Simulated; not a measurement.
Start from this file.

```xyz
12
Lattice="1.8620 -3.2251 0.0000 0.0000 0.0000 -5.0620 15.0691 8.7002 0.0000" Properties=species:S:1:pos:R:3 pbc="T T T"
Pt   11.7241    6.7689    0.0000
Pt    4.2761    0.3187    0.0000
Pt    6.1381    3.5438    0.0000
Pt    9.8621    3.5438    0.0000
Se   13.5861    5.6939   -3.7965
Se    4.2761    2.4688   -3.7965
Se    8.0001    2.4688   -3.7965
Se    9.8621    5.6939   -3.7965
Se    2.4141    1.3938   -1.2655
Se    6.1381    1.3938   -1.2655
Se    9.8621    1.3938   -1.2655
Se   11.7241    4.6188   -1.2655
```

> Before looking at a picture, describe the arrangement of atoms.

The solid is PtSe2. The cell comprises 4 formula units: 4 Pt, 8 Se. Pt takes two kinds of site: two a cell with five Se in a distorted square pyramidal arrangement at 2.49 Å; two a cell with six Se in a distorted octahedral arrangement at 2.49 Å. By contacts within bonding range, the coordination numbers are Se 2 to 3 (mean 2.8). The bonds build PtSe2 chains along [100].

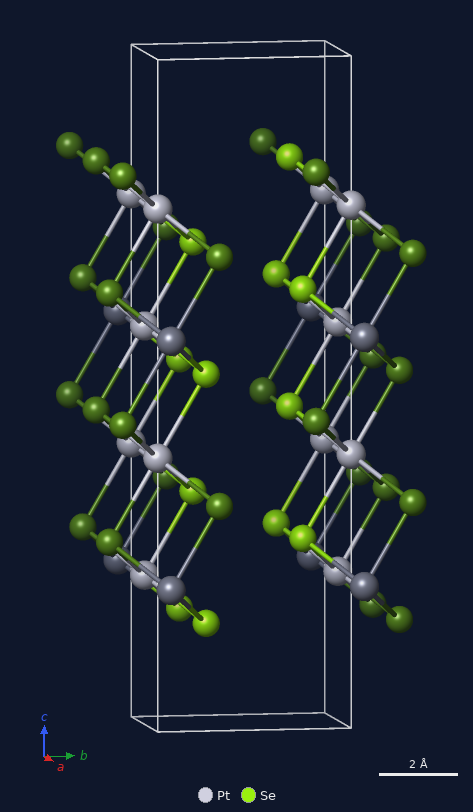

A ball-and-stick rendering, viewed slightly off an axis. The edges of the simulation cell are marked. Bonds that leave the box are completed with the atoms at their other ends, in fainter colours. Colours: platinum light grey, selenium green.

The structure comes from a structure as deposited in the Crystallography Open Database. The crystal was then opened or pressed together across a cut. A calculation with the program used it as input.

At this level of theory the run's own cell isn't at rest (forces up to 0.9 eV/Å), so its distances can differ from those at equilibrium, the more so the softer the solid.

Cost: the PBEsol single point behind this (12 atoms in its input) needed 4.3 min of wall time on 2 threads of Arm Neoverse V1, with a peak memory of 3 GiB. Command: `dft run input.yaml --threads 2 --pin off --max-ram 5120MiB --backend cpu --events-out ev --progress --plain --runs-dir out`. The host was shared with other jobs. The program was a development build.
